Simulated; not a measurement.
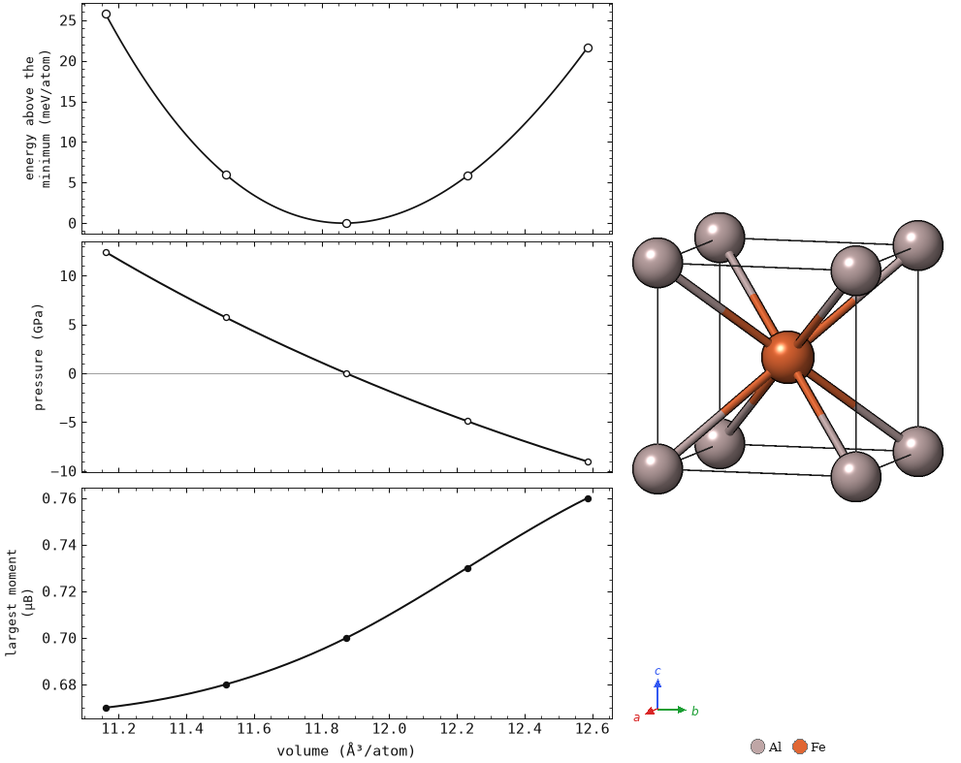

The plot gives the computed energy above the minimum, pressure and largest moment against volume for AlFe, space group Pm-3m (No. 221). The conventional cell is drawn beside the plot.

The given structure:
```cif
data_structure
_symmetry_space_group_name_H-M 'P 1'
_symmetry_Int_Tables_number 1
_cell_length_a 2.8743
_cell_length_b 2.8743
_cell_length_c 2.8743
_cell_angle_alpha 90.000
_cell_angle_beta 90.000
_cell_angle_gamma 90.000
_cell_volume 23.75
loop_
_atom_site_label
_atom_site_type_symbol
_atom_site_fract_x
_atom_site_fract_y
_atom_site_fract_z
_atom_site_occupancy
Al1 Al 0.00000 0.00000 0.00000 1
Fe1 Fe 0.50000 0.50000 0.50000 1
```

How it was computed, with an electronic-structure code: third-order Birch-Murnaghan fit to density functional energies at scaled volumes of the given relaxed cell, shape and atoms relaxed at each volume (as far as symmetry leaves them free); energies count from the fitted minimum; plane waves with PAW datasets, Γ-centred k mesh. Level: PBE, collinear spin. The state reached is ferromagnetic.

wave cutoff 420 eV; k mesh 14×14×14; occupations Gaussian; smearing width 0.1 eV.

What equilibrium volume and bulk modulus follow from the curve?

A third-order Birch–Murnaghan fit gives V0 = 11.87 Å³/atom, B0 = 177 GPa and B′ = 4.4.

How does the pressure vary with volume?

It falls from 12.44 GPa at volume 11.161 Å³/atom to −9.03 GPa at 12.586 Å³/atom, and changes sign near 11.87 Å³/atom.

What does the largest moment do across the range?

It rises from 0.67 μB at volume 11.161 Å³/atom to 0.76 μB at 12.586 Å³/atom.

Is there a gap?

No, the levels on the k mesh show a metal at every point.

Wall time of the runs with 2 atoms in the input, where recorded: PBE single point (4 runs), 7.6 to 8.1 s each on one thread of Arm Neoverse V1; PBE cell relaxation, 33 s on one thread of AMD EPYC 7R43 (Zen 3). Launch command: `dft run input.yaml --threads 1 --pin off --max-ram 2560MiB --backend cpu --events-out ev --progress --plain --runs-dir out`. Each time covers all that its run computed. The hosts were shared, so the times are rough. The program was a development build.
